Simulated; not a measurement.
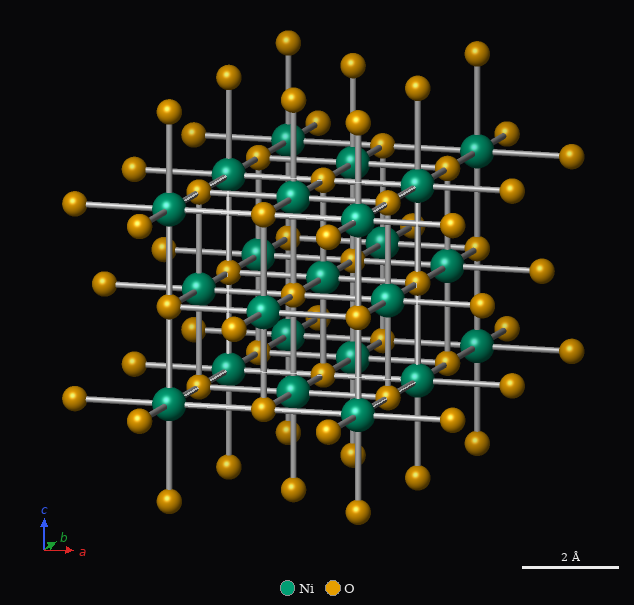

The image is a ball-and-stick drawing of a crystal, viewed slightly off an axis. 1×2×1 cells are drawn; the solid outline is the conventional unit cell. Some neighbours outside the box are added. Cell: a = 4.130 Å, b = 4.130 Å, c = 4.130 Å, α = 90.00°, β = 90.00°, γ = 90.00°.

Characterise what is shown.

The material is NiO. The lattice is face-centred cubic and the space group Fm-3m (No. 225). Its structure type: rock salt (NaCl type). The cell comprises 4 formula units: 4 Ni, 4 O. Ni is coordinated by six O in an octahedral arrangement at about 2.1 Å. O is coordinated by six Ni in an octahedral arrangement at about 2.1 Å. The bonds build a three-dimensional framework.

Provenance: a structure listed in the Materials Project. Earlier steps of the study may have refined or changed the cell and positions. It was the input of a calculation with the program.

At this level of theory the cell isn't at rest (compressed, at 10 GPa), so its distances can differ from those at equilibrium, the more so the softer the solid.

Time and hardware: the run behind this (2 atoms in its input, 2 SCF iterations) took 9.6 s on one thread of Arm Neoverse V2, with a peak memory of 0.37 GiB. The host was shared with other jobs. The program was a development build.
